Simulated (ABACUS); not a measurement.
**A series of single points on Th**

System: Th (Im-3m, 1 atom in the cell).
Method: Kohn-Sham DFT of a periodic cell, PBE, PseudoDojo NC SR 0.4.1 PBE standard, unnamed-code NC actinides, no spin polarisation (ABACUS 3.10.1).

The 6 runs differ only in the geometry, by an even scaling of the cell at fixed fractional positions. The structure derives from an entry of the Crystallography Open Database.

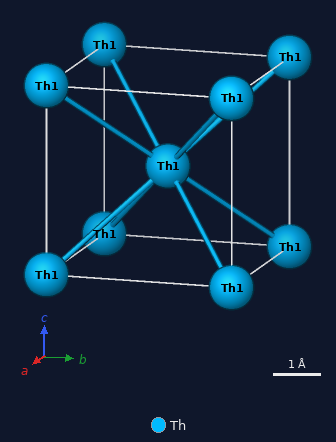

Figure 1. The structure of run 4 (ball-and-stick view of the cell 2 times as large as that of the calculation, set on its symmetry axes, seen slightly off an axis; atoms are numbered from 1 in the order of the input).

### Input file of run 4
```
INPUT_PARAMETERS
suffix              Th
calculation         scf
basis_type          pw
pseudo_dir          ./
symmetry            1
dft_functional      pbe
ecutwfc             70
pseudo_rcut         10
nspin               1
nbands              15
ks_solver           dav
smearing_method     fd
smearing_sigma      0.00367493
scf_thr             1e-08
scf_nmax            100
mixing_type         broyden
mixing_beta         0.7
cal_force           1
cal_stress          1
kpar                4
```

### File STRU of run 4
```
ATOMIC_SPECIES
Th 232.0377 Th.upf

LATTICE_CONSTANT
1.8897261246

LATTICE_VECTORS
-2.0686096681 2.0686096681 2.0686096681
2.0686096681 -2.0686096681 2.0686096681
2.0686096681 2.0686096681 -2.0686096681

ATOMIC_POSITIONS
Direct

Th
0.0
1
0.0000000000 0.0000000000 0.0000000000 1 1 1
```

### File KPT of run 4
```
K_POINTS
0
Gamma
9 9 9 0 0 0
```

Command:
```bash
OMP_NUM_THREADS=1 mpirun -np 4 abacus > log
```

Lattice vectors (Å) and fractional positions of run 4:
```
  -2.068610    2.068610    2.068610
   2.068610   -2.068610    2.068610
   2.068610    2.068610   -2.068610
Th  0.000000  0.000000  0.000000
```

Run 3 differs from it as follows:
```diff
--2.0686096681 2.0686096681 2.0686096681
-2.0686096681 -2.0686096681 2.0686096681
-2.0686096681 2.0686096681 -2.0686096681
+-2.0550000000 2.0550000000 2.0550000000
+2.0550000000 -2.0550000000 2.0550000000
+2.0550000000 2.0550000000 -2.0550000000
```

### Results, with one run withheld

| run | volume per atom (Å³) | free energy per atom, from the lowest run given (meV) | pressure (GPa) |
| --- | --- | --- | --- |
| 1 | 33.325 | 0.00 | −1.53 |
| 2 | 34.019 | 8.92 | −2.49 |
| 3 | 34.713 | ? | ? |
| 4 | 35.408 | 38.34 | −4.18 |
| 5 | 36.102 | 58.26 | −4.93 |
| 6 | 36.796 | 81.29 | −5.62 |

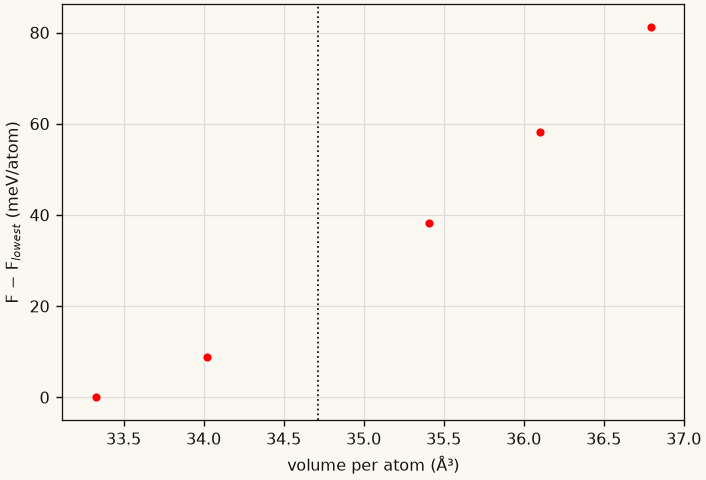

Figure 2. Free energy per atom of the runs given; the dotted line marks run 3.

Fit the runs given and predict run 3.

A cubic polynomial in V^(−2/3) (the Birch–Murnaghan form), fitted to the 5 runs given, misses them by under 0.01 meV per atom. With x = V^(−2/3) − 0.09330 Å⁻², it reads F = 30.321 − 13566 x + 1.3388e+06 x² − 8.6287e+06 x³ (meV per atom). At run 3 it gives 21.79 meV per atom, and the run itself gives 21.81. The slope of the fit gives a pressure −dF/dV of −3.40 GPa there, and the run prints −3.37 GPa. The fit has no minimum inside this range.

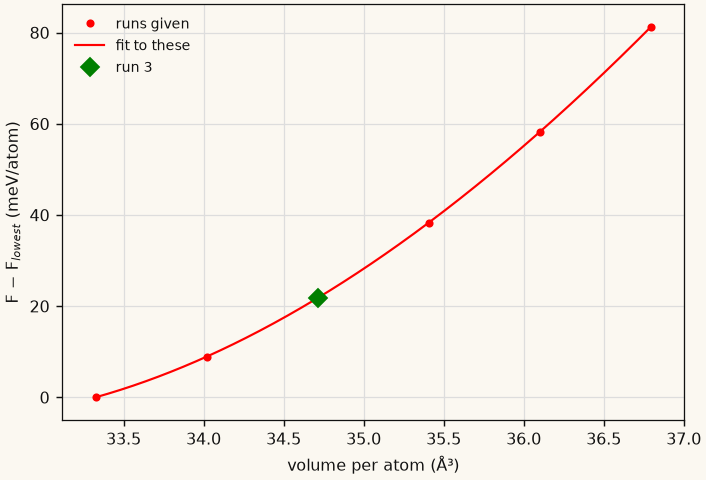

Figure 3. The fit and the withheld run.

### Some lines of the output (run 3)
```
[...]
                          Volume (Bohr^3) = 234.257
                             Volume (A^3) = 34.7132
 E_Fermi        1.2868918828         17.5090623161
 E_Fermi        1.2746938401         17.3430994309
 E_Fermi        1.2752839330         17.3511280566
 E_Fermi        1.2750838521         17.3484058168
 E_Fermi        1.2750305158         17.3476801391
 E_Fermi        1.2749938349         17.3471810695
 E_KS(sigma->0) -346.9190378530      -4720.0756594781
 E_Fermi        1.2750018068         17.3472895322
 final etot is -4720.0863982 eV
 EFERMI = 17.347289532 eV
 TOTAL-PRESSURE: -33.695276 KBAR
 !FINAL_ETOT_IS -4720.0863981891307048 eV
```

Notes: Spin–orbit coupling is left out, which matters for Th.

Cost: 6 timed runs behind this (PBE equation of state) took 5 to 7.4 s of wall time each (median 5.6 s), on 4 MPI ranks of Intel Xeon 6975P-C (Granite Rapids). The hosts were shared with other jobs.
